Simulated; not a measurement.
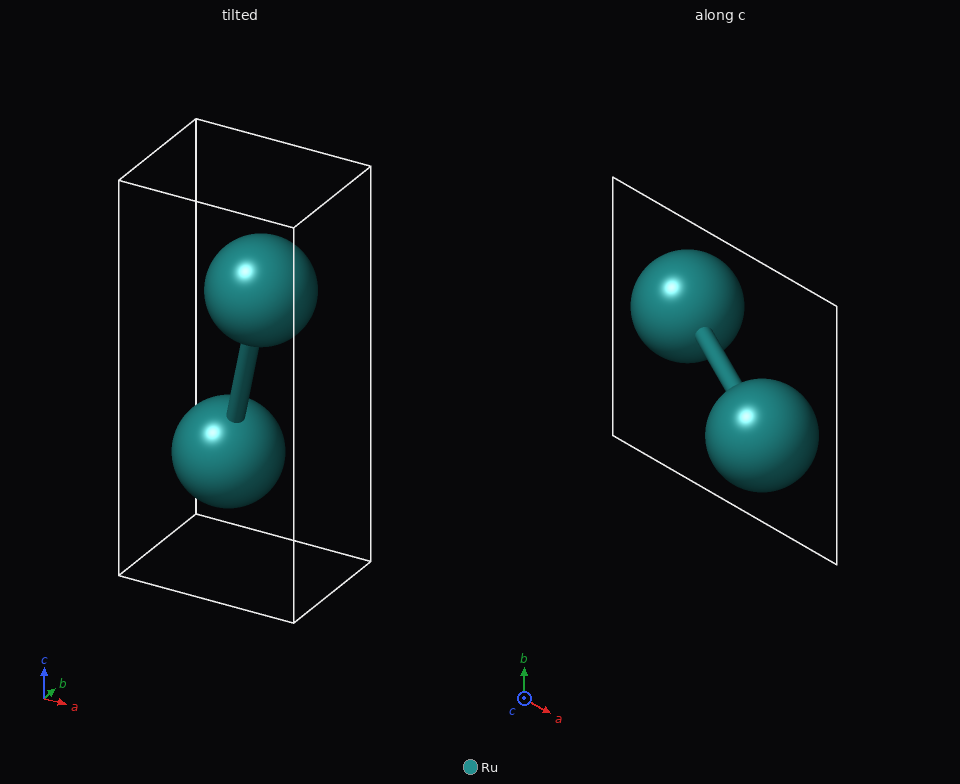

View slightly off an axis and along the c axis, drawn as a ball-and-stick model. One conventional unit cell is framed, with atoms on its boundary repeated.

Ru, hexagonal close-packed (Mg type), space group P6_3/mmc (No. 194), a = 2.720 Å, b = 2.720 Å, c = 4.297 Å, α = 90.00°, β = 90.00°, γ = 120.00°. Provenance: a structure as deposited in the Crystallography Open Database. Earlier steps of the study may have refined or changed the cell and positions. It was run through an electronic-structure code as a DFT input.

This one geometry was computed with an electronic-structure code (DFT, plane waves, PAW) at four levels of theory: LDA, PBE with spin-orbit coupling, PBE and r2SCAN.

Which level gives the highest pressure at this volume, and what does that say about its equilibrium volume?

Answer. Highest: PBE with spin-orbit coupling (0.1 GPa) and PBE (0.0 GPa), which points to the largest equilibrium volume. Lowest, with the smallest volume: LDA (-16.5 GPa). Levels within 0.5 GPa of each other can't be told apart.

How does the band gap change with the level of theory?

Answer. All levels give a metal.

Collect the results in a table.

Answer.
| level | cutoff (eV) | k-mesh of the run's cell | gap (eV) | pressure (GPa) |
| --- | --- | --- | --- | --- |
| LDA | 420 | 18×18×10 | metal | -16.5 |
| PBE with spin-orbit coupling | 420 | 18×18×10 | metal | 0.1 |
| PBE | 420 | 18×18×10 | metal | 0.0 |
| r2SCAN | 500 | 18×18×10 | metal | -6.5 |

Gaps are taken on the k-mesh, the band path or extra points of each run.

Wall-clock times with 2 atoms in the input: PBE single point, 48 s; LDA single point, 54 s; r2SCAN single point, 75 s; PBE single point with spin-orbit coupling, 1.7 min. They ran on one thread of AMD EPYC 7R43 (Zen 3). Launch command: `dft run input.yaml --threads 1 --pin off --max-ram 2560MiB --backend cpu --events-out ev --progress --plain --runs-dir out`. This isn't a like-for-like benchmark. The hosts were shared, so the times are rough. The program was a development build.
